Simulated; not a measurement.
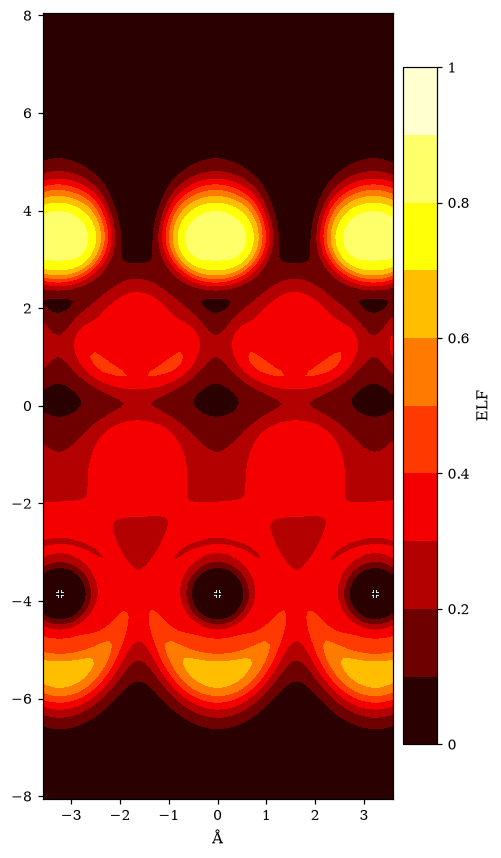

The electron localisation function on a plane through atoms (crosses mark nuclei in the plane).

These are results of an electronic-structure code, DFT PBEsol, scalar-relativistic, plane waves, PAW, not measurements.

Candidates:
A. W$_{3}$N$_{4}$, a = 4.28 Å, b = 4.28 Å, c = 4.39 Å, α = 90.00°, β = 90.00°, γ = 90.00°. Space group P4/mmm; changed on purpose from its base cell (strain +0.025 along x and y, +0.050 along z, atoms carried along); computed pressure about −29 GPa in this cell.
B. Sn$_{3}$HO (slab), a = 3.23 Å, b = 3.41 Å, c = 25.33 Å, α = 90.00°, β = 90.00°, γ = 118.28°. Computed without spin polarisation.
C. ZnS (slab), a = 3.78 Å, b = 7.27 Å, c = 26.10 Å, α = 90.00°, β = 90.00°, γ = 105.07°. Not relaxed (largest force component 1.9 eV/Å); the program warned that a starting moment wasn't kept; spin-polarised.

### Which candidate gave the map?

Candidate B: Sn$_{3}$HO on the (010) plane of the calculation cell, a cut from vacuum to vacuum, which holds Sn.

Wall-clock times: PBEsol single point (2 runs, 7 to 16 atoms), 4.9 s to 1.9 min each on 2 threads of AMD EPYC 9R45 (Zen 5); PBEsol relaxation (5 atoms), 2.3 min on 2 threads of Intel Xeon Platinum 8488C (Sapphire Rapids). Each time covers all that its run computed. The hosts were shared with other jobs. The program was a development build.
